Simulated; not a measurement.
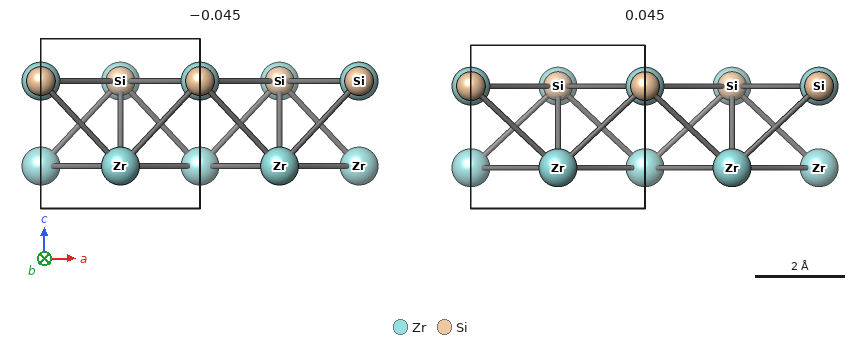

Crystalline ZrSi (set up in Cmcm), under uniaxial strain along a (b, c and atoms relaxed), with energies (extrapolated to zero smearing) counted from the relaxed crystal, which is the row at zero. The picture shows the first and the last member. A ball-and-stick model of the cell of the calculation, repeated 2 × 1 × 1 with one cell outlined, seen along the b axis.

Computed with an electronic-structure code: DFT PBE, scalar-relativistic, plane waves, PAW. (plane-wave cutoff 420 eV; k-point mesh 10 × 4 × 10; occupations gaussian; smearing width 0.1 eV; no spin polarisation; force threshold 0.008 eV/Å)

```
strain  energy (meV/atom)  a (Å)   b (Å)  c (Å)
−0.045              19.10  3.602  10.016  3.848
 −0.03               8.18  3.658  10.000  3.821
−0.015                  ?      ?       ?      ?
   0.0               0.00  3.772   9.961  3.770
 0.015               1.59  3.828   9.949  3.742
  0.03               6.91  3.885   9.934  3.718
 0.045              15.94  3.941   9.918  3.696
```

One row is withheld. What does the calculation give there?

A parabola through three neighbouring rows (−0.045, −0.03, 0.0) gives, with Lagrange weights, (−0.3333)(19.10) + (1.0000)(8.18) + (0.3333)(0.00) = 1.81 meV/atom. The calculation gives 2.04 meV/atom (a = 3.715 Å, b = 9.983 Å, c = 3.794 Å). The estimate is 0.23 meV/atom too low. From the first member to the last: Zr–Zr 3.515 → 3.401 Å, Si–Zr 2.876 → 2.973 Å, Zr–Zr 3.349 → 3.424 Å.

The whole series:

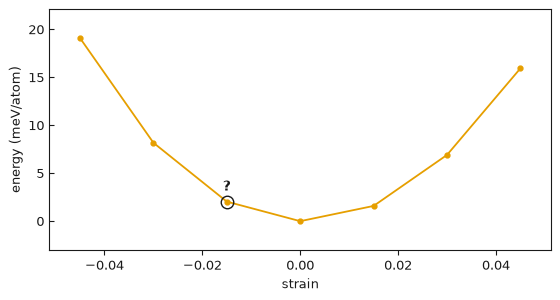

Wall times with 8 atoms in the input, where recorded: PBE single point, 28 s; PBE cell relaxation (6 runs), 2.7 to 4.3 min each. They ran on one thread of Arm Neoverse V2. Launch command: `dft run input.yaml --threads 1 --pin off --max-ram 2560MiB --backend cpu --events-out ev --progress --plain --runs-dir out`. This isn't a like-for-like benchmark. The hosts were shared, so the times are rough. The program was a development build.
